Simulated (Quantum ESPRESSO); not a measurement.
# Electronic-structure run, with input and output: TiO2 (part 1 of 2)

System: TiO2 (P4₂/mnm, 6 atoms in the cell).
Method: Kohn-Sham DFT of a periodic cell, LDA, GBRV 1.5 LDA, no spin polarisation (Quantum ESPRESSO 7.5).

The structure derives from a Materials Project entry.

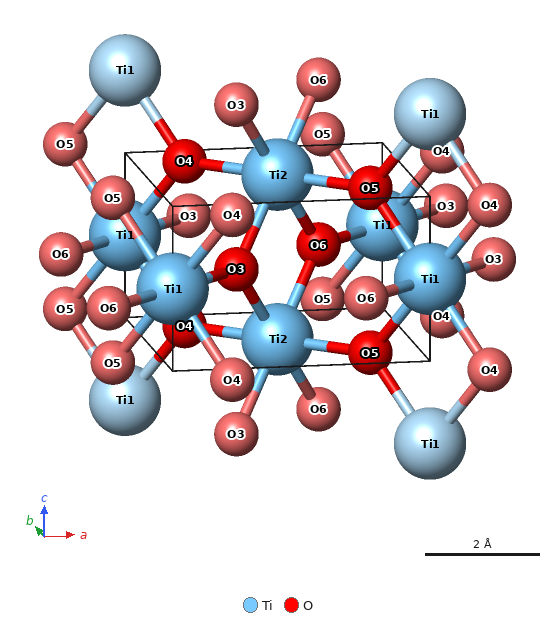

Figure 1. The structure (ball-and-stick view of the cell of the calculation, seen slightly off an axis; neighbours outside the cell are drawn fainter; atoms are numbered from 1 in the order of the input). An atom can appear more than once, as a periodic image.

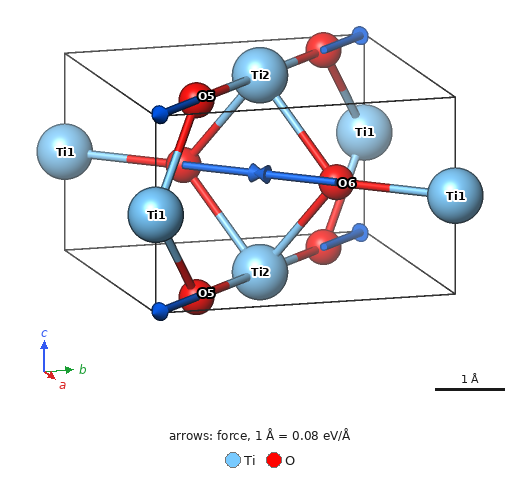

Figure 2. Forces on the atoms as blue arrows (ball-and-stick view of the cell of the calculation, seen slightly off an axis; atoms are numbered from 1 in the order of the input). The largest act on all 4 O atoms (0.11 eV/Å). The geometry is not a stationary point of this energy.

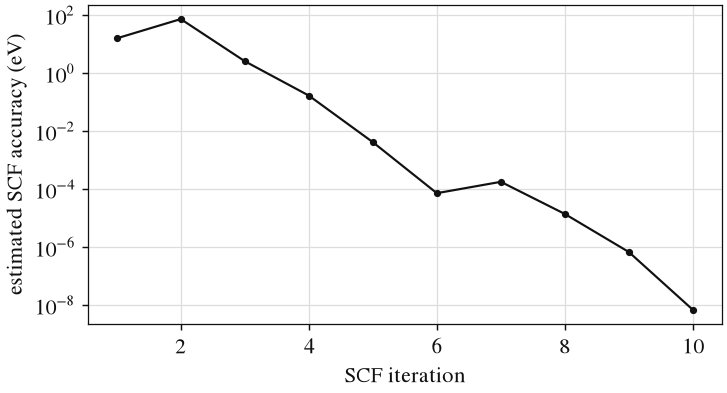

Figure 3. Convergence of the self-consistent field: estimated SCF accuracy against the iteration. The field takes 10 iterations in all.

The input and output of the run follow.

**Input**
```
&CONTROL
  calculation = 'scf'
  prefix = 'pwscf'
  outdir = './tmp'
  pseudo_dir = './pseudo'
  tprnfor = .true.
  tstress = .true.
  disk_io = 'low'
/
&SYSTEM
  ibrav = 0
  celldm(1) = 8
  nat = 6
  ntyp = 2
  ecutwfc = 45
  ecutrho = 360
  nbnd = 33
  occupations = 'smearing'
  smearing = 'fd'
  degauss = 0.00367493
/
&ELECTRONS
  conv_thr = 1.2d-09
  electron_maxstep = 120
  mixing_beta = 0.5
/
ATOMIC_SPECIES
Ti    47.8670 ti_lda_v1.4.uspp.F.UPF
O     15.9990 o_lda_v1.2.uspp.F.UPF
CELL_PARAMETERS alat
  1.0865540950003   0.0000000000000   0.0000000000000
  0.0000000000000   1.0865540950003   0.0000000000000
  0.0000000000000   0.0000000000000   0.6990128965849
ATOMIC_POSITIONS crystal
Ti     0.0000000000    0.0000000000    0.5000000000
Ti     0.5000000000    0.5000000000    0.0000000000
O      0.3043213200    0.3043213200    0.5000000000
O      0.1956786800    0.8043213200    0.0000000000
O      0.8043213200    0.1956786800    0.0000000000
O      0.6956786800    0.6956786800    0.5000000000
K_POINTS automatic
6 6 9 0 0 0
```

**File bands.in**
```
&CONTROL
  calculation = 'bands'
  prefix = 'pwscf'
  outdir = './tmp'
  pseudo_dir = './pseudo'
  disk_io = 'low'
  verbosity = 'high'
/
&SYSTEM
  ibrav = 0
  celldm(1) = 8
  nat = 6
  ntyp = 2
  ecutwfc = 45
  ecutrho = 360
  nbnd = 33
  occupations = 'smearing'
  smearing = 'fd'
  degauss = 0.00367493
/
&ELECTRONS
  conv_thr = 1d-08
  electron_maxstep = 120
  mixing_beta = 0.5
  diago_full_acc = .true.
  startingwfc = 'random'
/
ATOMIC_SPECIES
Ti    47.8670 ti_lda_v1.4.uspp.F.UPF
O     15.9990 o_lda_v1.2.uspp.F.UPF
CELL_PARAMETERS alat
  1.0865540950003   0.0000000000000   0.0000000000000
  0.0000000000000   1.0865540950003   0.0000000000000
  0.0000000000000   0.0000000000000   0.6990128965849
ATOMIC_POSITIONS crystal
Ti     0.0000000000    0.0000000000    0.5000000000
Ti     0.5000000000    0.5000000000    0.0000000000
O      0.3043213200    0.3043213200    0.5000000000
O      0.1956786800    0.8043213200    0.0000000000
O      0.8043213200    0.1956786800    0.0000000000
O      0.6956786800    0.6956786800    0.5000000000
K_POINTS crystal
60
 0.0000000000  0.0000000000  0.0000000000 1
 0.0000000000  0.1250000000  0.0000000000 1
 0.0000000000  0.2500000000  0.0000000000 1
 0.0000000000  0.3750000000  0.0000000000 1
 0.0000000000  0.5000000000  0.0000000000 1
 0.1250000000  0.5000000000  0.0000000000 1
 0.2500000000  0.5000000000  0.0000000000 1
 0.3750000000  0.5000000000  0.0000000000 1
 0.5000000000  0.5000000000  0.0000000000 1
 0.4285714286  0.4285714286  0.0000000000 1
 0.3571428571  0.3571428571  0.0000000000 1
 0.2857142857  0.2857142857  0.0000000000 1
 0.2142857143  0.2142857143  0.0000000000 1
 0.1428571429  0.1428571429  0.0000000000 1
 0.0714285714  0.0714285714  0.0000000000 1
 0.0000000000  0.0000000000  0.0000000000 1
 0.0000000000  0.0000000000  0.0625000000 1
 0.0000000000  0.0000000000  0.1250000000 1
 0.0000000000  0.0000000000  0.1875000000 1
 0.0000000000  0.0000000000  0.2500000000 1
 0.0000000000  0.0000000000  0.3125000000 1
 0.0000000000  0.0000000000  0.3750000000 1
 0.0000000000  0.0000000000  0.4375000000 1
 0.0000000000  0.0000000000  0.5000000000 1
 0.0000000000  0.1000000000  0.5000000000 1
 0.0000000000  0.2000000000  0.5000000000 1
 0.0000000000  0.3000000000  0.5000000000 1
 0.0000000000  0.4000000000  0.5000000000 1
 0.0000000000  0.5000000000  0.5000000000 1
 0.1000000000  0.5000000000  0.5000000000 1
 0.2000000000  0.5000000000  0.5000000000 1
 0.3000000000  0.5000000000  0.5000000000 1
 0.4000000000  0.5000000000  0.5000000000 1
 0.5000000000  0.5000000000  0.5000000000 1
 0.4285714286  0.4285714286  0.5000000000 1
 0.3571428571  0.3571428571  0.5000000000 1
 0.2857142857  0.2857142857  0.5000000000 1
 0.2142857143  0.2142857143  0.5000000000 1
 0.1428571429  0.1428571429  0.5000000000 1
 0.0714285714  0.0714285714  0.5000000000 1
 0.0000000000  0.0000000000  0.5000000000 1
 0.0000000000  0.5000000000  0.0000000000 1
 0.0000000000  0.5000000000  0.0555555556 1
 0.0000000000  0.5000000000  0.1111111111 1
 0.0000000000  0.5000000000  0.1666666667 1
 0.0000000000  0.5000000000  0.2222222222 1
 0.0000000000  0.5000000000  0.2777777778 1
 0.0000000000  0.5000000000  0.3333333333 1
 0.0000000000  0.5000000000  0.3888888889 1
 0.0000000000  0.5000000000  0.4444444444 1
 0.0000000000  0.5000000000  0.5000000000 1
 0.5000000000  0.5000000000  0.0000000000 1
 0.5000000000  0.5000000000  0.0625000000 1
 0.5000000000  0.5000000000  0.1250000000 1
 0.5000000000  0.5000000000  0.1875000000 1
 0.5000000000  0.5000000000  0.2500000000 1
 0.5000000000  0.5000000000  0.3125000000 1
 0.5000000000  0.5000000000  0.3750000000 1
 0.5000000000  0.5000000000  0.4375000000 1
 0.5000000000  0.5000000000  0.5000000000 1
```

Command:
```bash
OMP_NUM_THREADS=1 mpirun -n 2 pw.x -nk 2 -in pw.in > pw.out
OMP_NUM_THREADS=1 mpirun -n 2 pw.x -nk 2 -in bands.in > bands.out
```

**Output**
```
This program is part of the open-source Quantum ESPRESSO suite
     for quantum simulation of materials; please cite
         "P. Giannozzi et al., J. Phys.:Condens. Matter 21 395502 (2009);
         "P. Giannozzi et al., J. Phys.:Condens. Matter 29 465901 (2017);
         "P. Giannozzi et al., J. Chem. Phys. 152 154105 (2020);
          URL
     in publications or presentations arising from this work. More details at

     Message from routine setup:
     using ibrav=0 with symmetry is DISCOURAGED, use correct ibrav instead

     K-points division:     npool     =       2
     Subspace diagonalization in iterative solution of the eigenvalue problem:
     a serial algorithm will be used

     G-vector sticks info
     --------------------
     sticks:   dense  smooth     PW     G-vecs:    dense   smooth      PW
     Sum        2177    1085    333                48777    17227    2929

     Using Slab Decomposition

     bravais-lattice index     =            0
     lattice parameter (alat)  =       8.0000  a.u.
     unit-cell volume          =     422.5303 (a.u.)^3
     number of atoms/cell      =            6
     number of atomic types    =            2
     number of electrons       =        48.00
     number of Kohn-Sham states=           33
     kinetic-energy cutoff     =      45.0000  Ry
     charge density cutoff     =     360.0000  Ry
     scf convergence threshold =      1.2E-09
     mixing beta               =       0.5000
     number of iterations used =            8  plain     mixing
     Exchange-correlation= SLA  PZ   NOGX NOGC
                           (   1   1   0   0   0   0   0)

     celldm(1)=   8.000000  celldm(2)=   0.000000  celldm(3)=   0.000000
     celldm(4)=   0.000000  celldm(5)=   0.000000  celldm(6)=   0.000000

     crystal axes: (cart. coord. in units of alat)
               a(1) = (   1.086554   0.000000   0.000000 )
               a(2) = (   0.000000   1.086554   0.000000 )
               a(3) = (   0.000000   0.000000   0.699013 )

     reciprocal axes: (cart. coord. in units 2 pi/alat)
               b(1) = (  0.920341  0.000000  0.000000 )
               b(2) = (  0.000000  0.920341  0.000000 )
               b(3) = (  0.000000  0.000000  1.430589 )

     PseudoPot. # 1 for Ti read from file:
     ti_lda_v1.4.uspp.F.UPF
     Pseudo is Ultrasoft + core correction, Zval = 12.0
     Generated by new atomic code, or converted to UPF format
     Using radial grid of  851 points,  6 beta functions with:
                l(1) =   0
                l(2) =   0
                l(3) =   1
                l(4) =   1
                l(5) =   2
                l(6) =   2
     Q(r) pseudized with  6 coefficients,  rinner =    1.000   1.000   1.000
                                                       1.000   1.000

     PseudoPot. # 2 for O  read from file:
     o_lda_v1.2.uspp.F.UPF
     Pseudo is Ultrasoft + core correction, Zval =  6.0
     Generated by new atomic code, or converted to UPF format
     Using radial grid of  737 points,  5 beta functions with:
                l(1) =   0
                l(2) =   0
                l(3) =   1
                l(4) =   1
                l(5) =   2
     Q(r) pseudized with  8 coefficients,  rinner =    0.900   0.900   0.900
                                                       0.900   0.900

     atomic species   valence    mass     pseudopotential
     Ti               12.00    47.86700     Ti( 1.00)
     O                 6.00    15.99900     O ( 1.00)

     16 Sym. Ops., with inversion, found ( 8 have fractional translation)

   Cartesian axes

     site n.     atom                  positions (alat units)
         1        Ti     tau(   1) = (   0.0000000   0.0000000   0.3495064  )
         2        Ti     tau(   2) = (   0.5432770   0.5432770   0.0000000  )
         3        O      tau(   3) = (   0.3306616   0.3306616   0.3495064  )
         4        O      tau(   4) = (   0.2126155   0.8739386   0.0000000  )
         5        O      tau(   5) = (   0.8739386   0.2126155   0.0000000  )
         6        O      tau(   6) = (   0.7558925   0.7558925   0.3495064  )

     number of k points=    50  Fermi-Dirac smearing, width (Ry)=  0.0037
                       cart. coord. in units 2pi/alat
        k(    1) = (   0.0000000   0.0000000   0.0000000), wk =   0.0061728
        k(    2) = (   0.0000000   0.0000000   0.1589543), wk =   0.0123457
        k(    3) = (   0.0000000   0.0000000   0.3179086), wk =   0.0123457
        k(    4) = (   0.0000000   0.0000000   0.4768629), wk =   0.0123457
        k(    5) = (   0.0000000   0.0000000   0.6358172), wk =   0.0123457
        k(    6) = (   0.0000000   0.1533901   0.0000000), wk =   0.0246914
        k(    7) = (   0.0000000   0.1533901   0.1589543), wk =   0.0493827
        k(    8) = (   0.0000000   0.1533901   0.3179086), wk =   0.0493827
        k(    9) = (   0.0000000   0.1533901   0.4768629), wk =   0.0493827
        k(   10) = (   0.0000000   0.1533901   0.6358172), wk =   0.0493827
        k(   11) = (   0.0000000   0.3067802   0.0000000), wk =   0.0246914
        k(   12) = (   0.0000000   0.3067802   0.1589543), wk =   0.0493827
        k(   13) = (   0.0000000   0.3067802   0.3179086), wk =   0.0493827
        k(   14) = (   0.0000000   0.3067802   0.4768629), wk =   0.0493827
        k(   15) = (   0.0000000   0.3067802   0.6358172), wk =   0.0493827
        k(   16) = (   0.0000000  -0.4601704   0.0000000), wk =   0.0123457
        k(   17) = (   0.0000000  -0.4601704   0.1589543), wk =   0.0246914
        k(   18) = (   0.0000000  -0.4601704   0.3179086), wk =   0.0246914
        k(   19) = (   0.0000000  -0.4601704   0.4768629), wk =   0.0246914
        k(   20) = (   0.0000000  -0.4601704   0.6358172), wk =   0.0246914
        k(   21) = (   0.1533901   0.1533901   0.0000000), wk =   0.0246914
        k(   22) = (   0.1533901   0.1533901   0.1589543), wk =   0.0493827
        k(   23) = (   0.1533901   0.1533901   0.3179086), wk =   0.0493827
        k(   24) = (   0.1533901   0.1533901   0.4768629), wk =   0.0493827
        k(   25) = (   0.1533901   0.1533901   0.6358172), wk =   0.0493827
        k(   26) = (   0.1533901   0.3067802   0.0000000), wk =   0.0493827
        k(   27) = (   0.1533901   0.3067802   0.1589543), wk =   0.0987654
        k(   28) = (   0.1533901   0.3067802   0.3179086), wk =   0.0987654
        k(   29) = (   0.1533901   0.3067802   0.4768629), wk =   0.0987654
        k(   30) = (   0.1533901   0.3067802   0.6358172), wk =   0.0987654
        k(   31) = (   0.1533901  -0.4601704   0.0000000), wk =   0.0246914
        k(   32) = (   0.1533901  -0.4601704   0.1589543), wk =   0.0493827
        k(   33) = (   0.1533901  -0.4601704   0.3179086), wk =   0.0493827
        k(   34) = (   0.1533901  -0.4601704   0.4768629), wk =   0.0493827
        k(   35) = (   0.1533901  -0.4601704   0.6358172), wk =   0.0493827
        k(   36) = (   0.3067802   0.3067802   0.0000000), wk =   0.0246914
        k(   37) = (   0.3067802   0.3067802   0.1589543), wk =   0.0493827
        k(   38) = (   0.3067802   0.3067802   0.3179086), wk =   0.0493827
        k(   39) = (   0.3067802   0.3067802   0.4768629), wk =   0.0493827
        k(   40) = (   0.3067802   0.3067802   0.6358172), wk =   0.0493827
        k(   41) = (   0.3067802  -0.4601704   0.0000000), wk =   0.0246914
        k(   42) = (   0.3067802  -0.4601704   0.1589543), wk =   0.0493827
        k(   43) = (   0.3067802  -0.4601704   0.3179086), wk =   0.0493827
        k(   44) = (   0.3067802  -0.4601704   0.4768629), wk =   0.0493827
        k(   45) = (   0.3067802  -0.4601704   0.6358172), wk =   0.0493827
        k(   46) = (  -0.4601704  -0.4601704   0.0000000), wk =   0.0061728
        k(   47) = (  -0.4601704  -0.4601704   0.1589543), wk =   0.0123457
        k(   48) = (  -0.4601704  -0.4601704   0.3179086), wk =   0.0123457
        k(   49) = (  -0.4601704  -0.4601704   0.4768629), wk =   0.0123457
        k(   50) = (  -0.4601704  -0.4601704   0.6358172), wk =   0.0123457

     Dense  grid:    48777 G-vectors     FFT dimensions: (  54,  54,  36)

     Smooth grid:    17227 G-vectors     FFT dimensions: (  40,  40,  24)

     Check: negative core charge=   -0.000012

     Initial potential from superposition of free atoms

     starting charge      45.9999, renormalised to      48.0000

     negative rho (up, down):  1.500E-03 0.000E+00
     Starting wfcs are   36 randomized atomic wfcs

     Self-consistent Calculation

     iteration #  1     ecut=    45.00 Ry     beta= 0.50
     Davidson diagonalization with overlap
     ethr =  1.00E-02,  avg # of iterations =  2.0

     negative rho (up, down):  1.710E-03 0.000E+00

     total energy              =    -367.92542747 Ry
     estimated scf accuracy    <       1.16725457 Ry

     iteration #  2     ecut=    45.00 Ry     beta= 0.50
     Davidson diagonalization with overlap
     ethr =  2.43E-03,  avg # of iterations =  3.9

     negative rho (up, down):  1.405E-03 0.000E+00

     total energy              =    -367.47327154 Ry
     estimated scf accuracy    <       5.41125670 Ry

     iteration #  3     ecut=    45.00 Ry     beta= 0.50
     Davidson diagonalization with overlap
     ethr =  2.43E-03,  avg # of iterations =  3.7

     negative rho (up, down):  1.419E-03 0.000E+00

     total energy              =    -368.40575285 Ry
     estimated scf accuracy    <       0.19199670 Ry

     iteration #  4     ecut=    45.00 Ry     beta= 0.50
     Davidson diagonalization with overlap
     ethr =  4.00E-04,  avg # of iterations =  1.8

     negative rho (up, down):  1.424E-03 0.000E+00

     total energy              =    -368.42143763 Ry
     estimated scf accuracy    <       0.01276064 Ry

     iteration #  5     ecut=    45.00 Ry     beta= 0.50
     Davidson diagonalization with overlap
     ethr =  2.66E-05,  avg # of iterations =  4.0

     negative rho (up, down):  1.430E-03 0.000E+00

     total energy              =    -368.42378447 Ry
     estimated scf accuracy    <       0.00030944 Ry

     iteration #  6     ecut=    45.00 Ry     beta= 0.50
     Davidson diagonalization with overlap
     ethr =  6.45E-07,  avg # of iterations =  2.2

     negative rho (up, down):  1.430E-03 0.000E+00

     total energy              =    -368.42381058 Ry
     estimated scf accuracy    <       0.00000540 Ry

     iteration #  7     ecut=    45.00 Ry     beta= 0.50
     Davidson diagonalization with overlap
     ethr =  1.13E-08,  avg # of iterations =  2.3

     negative rho (up, down):  1.431E-03 0.000E+00

     total energy              =    -368.42380766 Ry
     estimated scf accuracy    <       0.00001356 Ry

     iteration #  8     ecut=    45.00 Ry     beta= 0.50
     Davidson diagonalization with overlap
     ethr =  1.13E-08,  avg # of iterations =  3.3

     negative rho (up, down):  1.431E-03 0.000E+00

     total energy              =    -368.42381057 Ry
     estimated scf accuracy    <       0.00000103 Ry

     iteration #  9     ecut=    45.00 Ry     beta= 0.50
     Davidson diagonalization with overlap
     ethr =  2.15E-09,  avg # of iterations =  1.8

     negative rho (up, down):  1.431E-03 0.000E+00

     total energy              =    -368.42381065 Ry
     estimated scf accuracy    <       0.00000005 Ry

     iteration # 10     ecut=    45.00 Ry     beta= 0.50
     Davidson diagonalization with overlap
     ethr =  1.10E-10,  avg # of iterations =  3.6

     negative rho (up, down):  1.431E-03 0.000E+00

     End of self-consistent calculation

          k = 0.0000 0.0000 0.0000 (  2127 PWs)   bands (ev):

   -47.5381 -47.5202 -24.1786 -24.1786 -24.0109 -24.0109 -23.9777 -23.9410
    -9.1759  -7.9428  -7.1874  -7.1874   2.8899   3.3393   3.6986   4.9024
     4.9024   6.1384   6.1384   6.7315   8.0253   8.2704   8.2704   8.7336
    10.5166  10.7865  11.0621  11.1643  11.1643  13.1610  13.2879  15.3436
    15.3436

          k = 0.0000 0.0000 0.1590 (  2148 PWs)   bands (ev):

   -47.5325 -47.5157 -24.1646 -24.1646 -24.0327 -24.0083 -24.0083 -23.9990
    -9.0427  -7.8673  -7.2494  -7.2494   3.0715   3.4769   3.8422   4.7483
     4.7483   6.3509   6.4033   6.4033   7.5028   8.0163   8.0163   8.6718
    10.8307  10.9161  10.9786  11.3289  11.3289  13.1867  13.3438  15.1542
    15.1542

          k = 0.0000 0.0000 0.3179 (  2172 PWs)   bands (ev):

   -47.5182 -47.5045 -24.1693 -24.1434 -24.1278 -24.1278 -24.0029 -24.0029
    -8.6863  -7.6909  -7.4061  -7.4061   3.5542   3.8276   4.2648   4.5932
     4.5932   5.5542   6.4917   6.8409   6.8409   7.3984   7.3984   8.3781
    10.8805  11.1479  11.3721  11.7071  11.7071  12.8948  13.7403  14.8591
    14.8591

          k = 0.0000 0.0000 0.4769 (  2168 PWs)   bands (ev):

   -47.5013 -47.4923 -24.3200 -24.3041 -24.0816 -24.0816 -24.0007 -24.0007
    -8.2215  -7.5832  -7.5832  -7.5404   4.1005   4.1868   4.6560   4.6560
     4.9036   4.9385   5.5951   6.6629   6.6629   7.1445   7.1445   7.7119
    11.0195  11.3914  11.8189  12.0939  12.0939  12.4508  14.0648  14.7451
    14.7451

          k = 0.0000 0.0000 0.6358 (  2164 PWs)   bands (ev):

   -47.4888 -47.4857 -24.4142 -24.4089 -24.0426 -24.0426 -24.0077 -24.0077
    -7.7989  -7.6982  -7.6982  -7.5543   4.1956   4.2419   4.8850   4.8850
     4.9449   5.1665   5.8096   6.0610   6.0610   6.7851   7.2738   7.2738
    11.4081  11.6951  11.9238  11.9445  12.3227  12.3227  14.2027  14.3723
    14.7748

          k = 0.0000 0.1534 0.0000 (  2137 PWs)   bands (ev):
```

Cost: a run of the LDA band structure behind this (6 atoms in its input) needed 74 s of wall time on 2 MPI ranks of Intel Xeon Platinum 8259CL (Skylake/Cascade Lake). The host was shared, so the time is rough.
